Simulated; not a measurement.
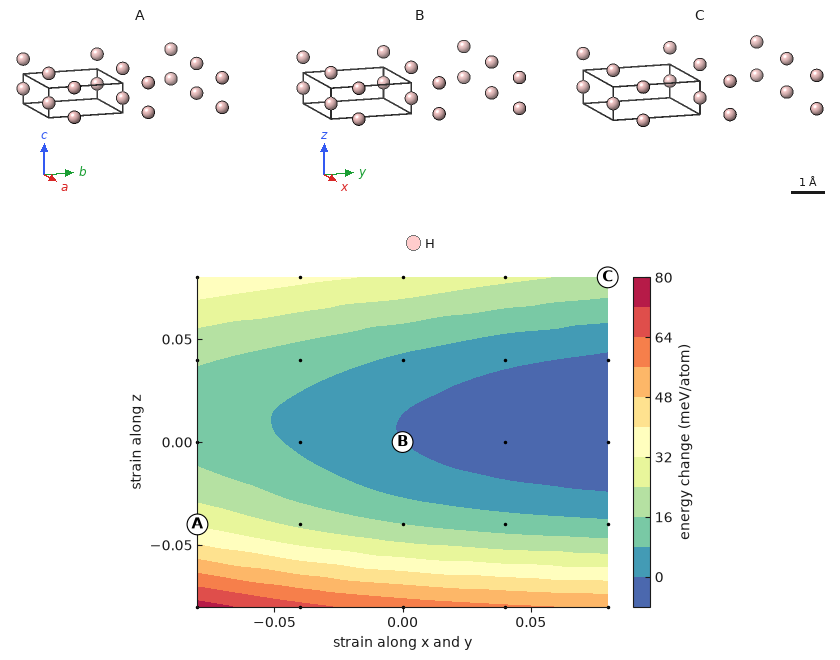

Crystalline H (P4/mmm): the cell is strained equally along x and y and separately along z, with the atoms kept at their fractional coordinates. x, y and z are the Cartesian axes of the input. The map is interpolated between the computed points (dots). The lettered frames are marked on it. The picture is a ball-and-stick view of the cell of the calculation, repeated 1 × 1 × 1 with one cell outlined, repeated 2 × 2 × 2 with one cell outlined, seen slightly off an axis.

The calculation used DFT PBEsol, scalar-relativistic, plane waves, PAW. Settings: plane-wave cutoff 420 eV; k-point mesh 10 × 10 × 26; occupations gaussian; smearing width 0.05 eV; no spin polarisation. Energies (free energies at the smearing named) are counted from the cell as listed in its source, which wasn't relaxed.

Describe the energy landscape.

In pairs of (strain along x and y; strain along z): the lowest computed point lies at (0.080, 0.000) (−7.2 meV/atom), the highest at (−0.080, −0.080) (75.3 meV/atom). It lies on the edge of the grid, so the true minimum may be outside the range scanned. The pressure runs from −5.6 GPa at (−0.080, 0.080) to 16.1 GPa at (−0.080, −0.080). The frames lie at A (−0.080, −0.040): 31.1 meV/atom, B (0.000, 0.000): 0.0 meV/atom, C (0.080, 0.080): 22.1 meV/atom.

The computed points:

Rows: strain along x and y; columns: strain along z; values in meV/atom.

```
        −0.080  −0.040  0.000  0.040  0.080
−0.080    75.3    31.1   13.0   16.9   38.0
−0.040    66.2    22.5    6.9   12.2   33.9
 0.000    60.5    16.0    0.0    6.6   30.5
 0.040    57.1    12.0   −4.5    1.6   25.7
 0.080    55.1     9.7   −7.2   −1.6   22.1
```

Timing: 25 of the runs behind this (PBEsol single point) took 0.65 to 0.81 s of wall time each (median 0.74 s), on one thread (processor not recorded). The program was a development build.
